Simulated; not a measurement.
## Run report: C, single-point calculation

System: C (10 atoms in the cell).
Method: DFT PBE, scalar-relativistic, plane waves, PAW, no spin polarisation.

The structure derives from an entry of the Crystallography Open Database. It belongs to a series of runs on one base structure; here: mode 1 (-200.6 1/cm) frozen in, largest displacement -0.130 A. Figures and captions count atoms from 1; the log counts them from 0 in places.

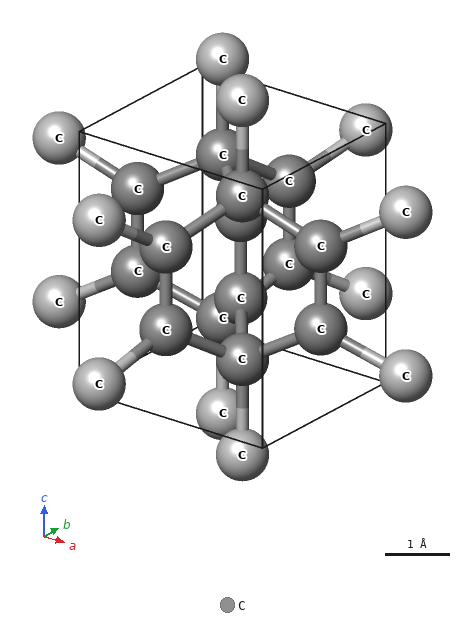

**Figure 1.** The structure as given in the input (ball-and-stick view of the cell of the calculation, seen slightly off an axis; neighbours outside the cell are drawn fainter). Near neighbours in the crystal (not all of them lie inside the picture): C has 4 C at 1.53 to 1.55 Å; C has 3 C at 1.33 to 1.55 Å.

### Summary

```json
{"quantity": "outcome", "value": "converged"}
{"quantity": "space group (tolerance 0.01 Å)", "value": "P-62m (189)"}
{"quantity": "electrons treated", "value": "40"}
{"quantity": "free energy", "value": "−2503.8164 eV"}
{"quantity": "Fermi energy", "value": "7.769 eV"}
{"quantity": "gap on the k-point mesh", "value": "0.22 eV"}
{"quantity": "pressure", "value": "−2.14 GPa"}
{"quantity": "largest force (length of the vector)", "value": "0.160 eV/Å"}
{"quantity": "hardware", "value": "2 threads of Intel Xeon @ 2.50GHz (Skylake/Cascade Lake), 64 GiB of memory available, shared host"}
{"quantity": "wall time", "value": "16 s (CPU time 32 s)"}
{"quantity": "peak memory", "value": "0.55 GiB"}
```

### Input
```yaml
crystal:
  lattice:
    - [4.8371701216, 0.0, 0.0]
    - [-2.4185850608, 4.1891122077, 0.0]
    - [0.0, 0.0, 4.1724817111]
  atoms:
    - { symbol: C, position: [0.6666666667, 0.3333333333, 0.1839325] }
    - { symbol: C, position: [0.3333333333, 0.6666666667, 0.1839325] }
    - { symbol: C, position: [0.6666666667, 0.3333333333, 0.8160675] }
    - { symbol: C, position: [0.3333333333, 0.6666666667, 0.8160675] }
    - { symbol: C, position: [0.5268752177, 0.5268752177, 0.3404600926] }
    - { symbol: C, position: [0.0, 0.4731247823, 0.3404600926] }
    - { symbol: C, position: [0.4731247823, 0.0, 0.3404600926] }
    - { symbol: C, position: [0.5268752177, 0.5268752177, 0.6595399074] }
    - { symbol: C, position: [0.4731247823, 0.0, 0.6595399074] }
    - { symbol: C, position: [0.0, 0.4731247823, 0.6595399074] }
basis:
  ecutwfc: 420
kpoints:
  mp_grid: { grid: [12, 12, 10] }
hamiltonian:
  xc: pbe
scf:
  occupations: { method: gaussian, width: 0.15 }
output:
  forces: true
  stress: true
  eigenvalues: true
  write_density: true
  write_potential: true
  elf: true
  volumetric_format: npy
```

Launch command:
```bash
dft run input.yaml --threads 2 --pin off --max-ram 5120MiB --backend cpu --events-out ev --progress --plain --runs-dir out
```

### What the program printed
```
Engine: dft, x86_64-unknown-linux-gnu
Pseudopotentials: kind: paw
Pseudopotential: C, paw, valence charge 4, recommended cutoff 420 eV (normal), C.paw
Functional definition: PBE
  parameter kappa = 0.804
  parameter beta = 0.06672455060314922
  exchange = pbe_x(kappa = kappa, mu = beta*pi^2/3)
  correlation = pbe_c(beta = beta)
Crystal: 10 atoms, lattice volume = 84.549 Å³
Basis set: ecut = 420 eV, 1639 PW (Γ), exchange–correlation on 72×72×60 points (8 copies of the dense FFT grid, shifted against one another)
Bands: 30, of which v1, the nominal top of the filled ones, is band 20 counted from 1 (19 counted from 0)
Symmetry: 12 space group operations
Space group: P-62m (ITA 189), of the structure as read, at distance tolerance 4.4e-5 Å
k-points: 114 of 1440 (time reversal used)
Non-local potential: C, projectors of the file, l = 0: 2, l = 1: 2, l = 2: 1
PAW form: soft (Blöchl's): semilocal exchange-correlation on the pseudo side does not see the compensation charge
PAW one-centre angular grid: C, 110 points (default); XC on 64 Gauss nodes
Initial density: superposition of atomic densities (neutral atoms: chi_scale 0, normalization atom), corrected by the library's trained network
Initial wavefunctions: pseudopotential atomic-orbital guess
Functional: x = pbe(κ = 0.804, μ = 0.2195149727645171), c = pbe(β = 0.06672455060314922)
SCF iter   1: F=—  HF=-2503.905940 eV  |F-HF|=—  |Δ(HF+E_count)|=         —  Δρ=1.71e-2  dr2=3.38e-1  ethr=1.77e-3  ⟨swp⟩=6.1  Hψ=16231  notcnv=0  defer=58
preconditioner: auto → Resta (q_TF=auto, 2.408 Å⁻¹)  ε∞=3.9  [insulator: Δε(μ)=0.434 eV  Ē_g=14.874 eV  σ=0.150 eV  W_gap=0.96  n_scr=20 (ndim 8)  ℏωp=25.5 eV  f_vac=0.105  D(μ)=0.01/eV (n_scr^D=0)  ε∞_Penn≈3.9]
SCF iter   2: F=—  HF=-2503.824630 eV  |F-HF|=—  |Δ(HF+E_count)|=   8.13e-2  Δρ=8.27e-3  dr2=5.70e-2  ethr=8.44e-4  ⟨swp⟩=2.3  Hψ=5202  notcnv=0  defer=129
SCF iter   3: F=—  HF=-2503.814434 eV  |F-HF|=—  |Δ(HF+E_count)|=   1.02e-2  Δρ=2.36e-3  dr2=5.90e-3  ethr=1.42e-4  ⟨swp⟩=2.2  Hψ=4337  notcnv=0  defer=129
SCF iter   4: F=—  HF=-2503.815568 eV  |F-HF|=—  |Δ(HF+E_count)|=   1.13e-3  Δρ=5.69e-4  dr2=6.34e-4  ethr=1.47e-5  ⟨swp⟩=2.5  Hψ=4740  notcnv=0  defer=129
SCF iter   5: F=—  HF=-2503.816267 eV  |F-HF|=—  |Δ(HF+E_count)|=   6.99e-4  Δρ=1.57e-4  dr2=2.97e-5  ethr=1.59e-6  ⟨swp⟩=2.1  Hψ=4426  notcnv=0  defer=129
SCF iter   6: F=—  HF=-2503.816364 eV  |F-HF|=—  |Δ(HF+E_count)|=   9.69e-5  Δρ=2.65e-5  dr2=5.78e-7  ethr=7.44e-8  ⟨swp⟩=2.2  Hψ=5531  notcnv=0  defer=418
SCF iter   7: F=-2503.816368 eV  HF=-2503.816368 eV  |F-HF|=7.64e-8  |Δ(HF+E_count)|=   3.40e-6  Δρ=4.15e-6  dr2=1.21e-8  ethr=2.50e-10  ⟨swp⟩=16.7  Hψ=29312  notcnv=0
SCF 1 converged in 7 iterations: F = -2503.816368 eV  dr2 = 1.21e-8
  greatest PAW one-centre occupation: 0.668 electrons in one spin orbital (limit 2), on the C atom at site 9 (counted from 0), in its partial waves of l = 0
SCF converged after 7 iterations
Free energy (F): -2503.816368 eV
Harris-Foulkes:  -2503.816368 eV  (|F-HF|=7.64e-8)
Internal energy: -2503.815694 eV  (E = F + TS)
E sigma→0 (E₀):  -2503.816031 eV
Entropy (-TS):   -0.000674 eV (-0.067 meV/atom)
Fermi energy:    7.769239 eV
--- Per-component energies (eV) ---
  E_band       = -48.260142
  E_kinetic    = 906.028208
  E_local      = -1620.402336  (includes V_loc(G=0)·N_el)
  E_nonlocal   = 269.374041
  E_hartree    = 528.621755
  E_xc         = -479.654218
  E_vxc        = -594.268006  (∫ρ·V_xc dr)
  E_paw        = -991.963863  (= ΣΔE_a)
  E_vpaw       = -66.233652  (= ΣTr[D̂ρ^β])
  E_aug_tail   = 0.000087  (compensation charges beyond the density's cutoff)
  E_ewald      = -1115.819369
  E_smearing   = -0.000674  (= −TS)
  E_closure    = -0.000000  (closes the sum)
  Σ components = -2503.816368   (vs F -2503.816368, Δ=0.00e0)
--- Forces (eV/Å), atoms counted from 1 ---
  atom   1  C     -0.00000000     0.00000000     0.14029948
  atom   2  C     -0.00000000    -0.00000000     0.14029948
  atom   3  C     -0.00000000     0.00000000    -0.14029948
  atom   4  C     -0.00000000    -0.00000000    -0.14029948
  atom   5  C      0.03529098     0.06112578    -0.14304949
  atom   6  C      0.03529098    -0.06112578    -0.14304949
  atom   7  C     -0.07058197    -0.00000000    -0.14304949
  atom   8  C      0.03529098     0.06112578     0.14304949
  atom   9  C     -0.07058197     0.00000000     0.14304949
  atom  10  C      0.03529098    -0.06112578     0.14304949
  max |Σ_I F_I| component: 9.71e-17 eV/Å
--- Stress (GPa, compression-positive) ---
       -3.027724       0.000000       0.000000
        0.000000      -3.027724       0.000000
        0.000000       0.000000      -0.365554
  P = ⅓ Tr σ = -2.1403 GPa (-21.403 kbar)
--- Band table (eV; the first three rows and the last of 114) ---
  k-point 0: bands = ["-12.5134", "-8.4548", "-6.9307", "-6.9307", "-6.5357", "-5.5394", "-3.2625", "-1.2858", "-1.0077", "-1.0077", "-0.8500", "-0.8500", "0.1241", "0.1241", "3.7809", "3.7809", "5.0653", "5.6010", "5.6010", "7.3784", "10.4576", "11.6299", "11.6299", "12.4172", "12.4172", "13.2927", "15.4275", "15.8864", "15.8864", "16.0216"]
  k-point 1: bands = ["-12.4546", "-8.3906", "-7.2702", "-6.8934", "-6.8934", "-4.7083", "-3.7312", "-1.3756", "-1.3756", "-0.9121", "-0.9121", "-0.7789", "0.6442", "0.6442", "3.5639", "3.5639", "4.8514", "5.6653", "5.6653", "7.3935", "10.4976", "11.5119", "11.5119", "12.7436", "12.7436", "13.1746", "15.2910", "15.8841", "15.8841", "16.0517"]
  k-point 2: bands = ["-12.2814", "-8.2407", "-8.1984", "-6.7889", "-6.7889", "-4.5731", "-3.4498", "-2.0911", "-2.0911", "-0.7298", "-0.7298", "0.1556", "1.4311", "1.4311", "3.0354", "3.0354", "4.2329", "5.8040", "5.8040", "7.4446", "10.6161", "11.2311", "11.2311", "12.8451", "13.6202", "13.6202", "15.0081", "15.8393", "15.8393", "16.0784"]
  k-point 113: bands = ["-10.1980", "-10.1980", "-8.9301", "-8.9301", "-6.7099", "-3.6906", "-2.1710", "-2.1710", "-0.5089", "-0.5089", "1.6883", "1.6883", "1.7808", "1.7808", "1.8359", "2.1262", "2.7181", "4.3826", "6.0315", "6.0315", "7.8590", "10.7094", "10.7094", "14.6433", "14.6433", "15.7676", "16.1818", "16.1818", "16.6569", "16.7467"]
```

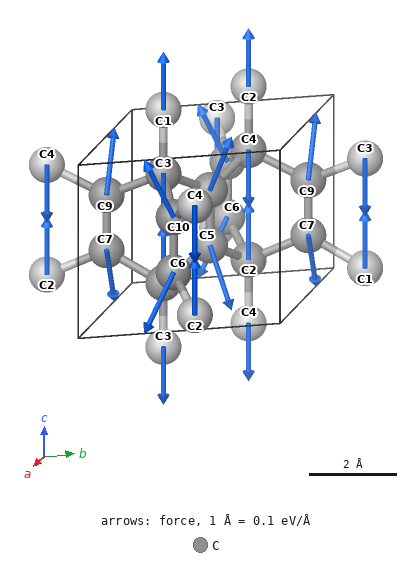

**Figure 2.** Forces on the atoms as blue arrows (ball-and-stick view of the cell of the calculation, seen slightly off an axis; neighbours outside the cell are drawn fainter; atoms are numbered from 1 in the order of the input). The largest act on C5, C6, C7, C8, C9, C10 (0.16 eV/Å); C1, C2, C3, C4 (0.14 eV/Å). The geometry is not a stationary point of this energy.

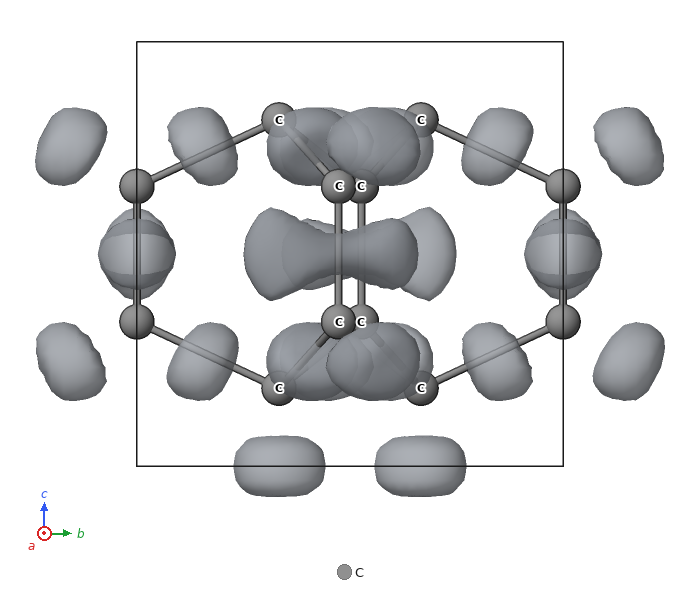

**Figure 3.** Isosurface of the electron localisation function at 0.8 (grey), seen along the a axis. Only the valence region is drawn (cores and ρ < 0.01 e/Å³ removed). Sticks mark near contacts. The outline is the cell set on symmetry axes. Along the contacts the grid gives the following. C–C (1.33 Å): the ELF peaks at about 0.90 between the atoms (inside overlapping PAW spheres, so only a guide); a multiple bond by its length, whose ELF region spreads away from the axis. The plotted fields are those of the smooth pseudo-waves, so they aren't physical inside the PAW spheres.

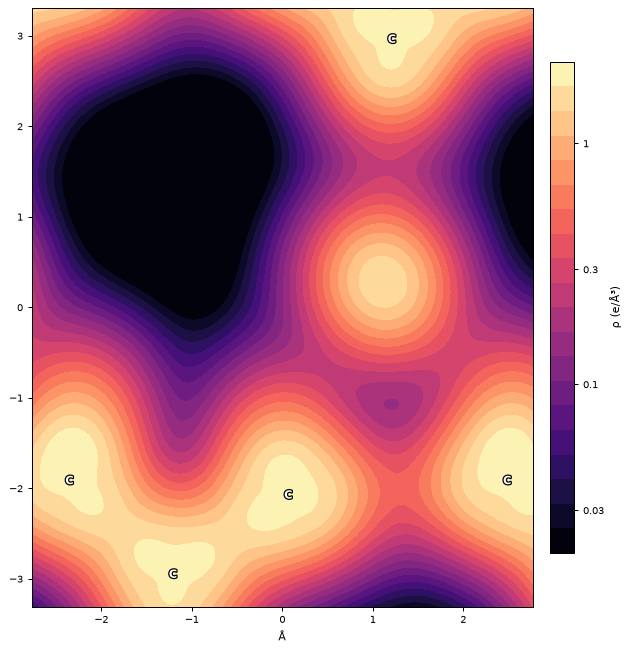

**Figure 4.** Valence electron density on the (101) plane of the conventional cell. The section cuts through C sites. C–C (1.55 Å): the density is about 1.6 e/Å³ at the midpoint. Away from the nuclei the density in this plane falls to 0.004 e/Å³ at its lowest.
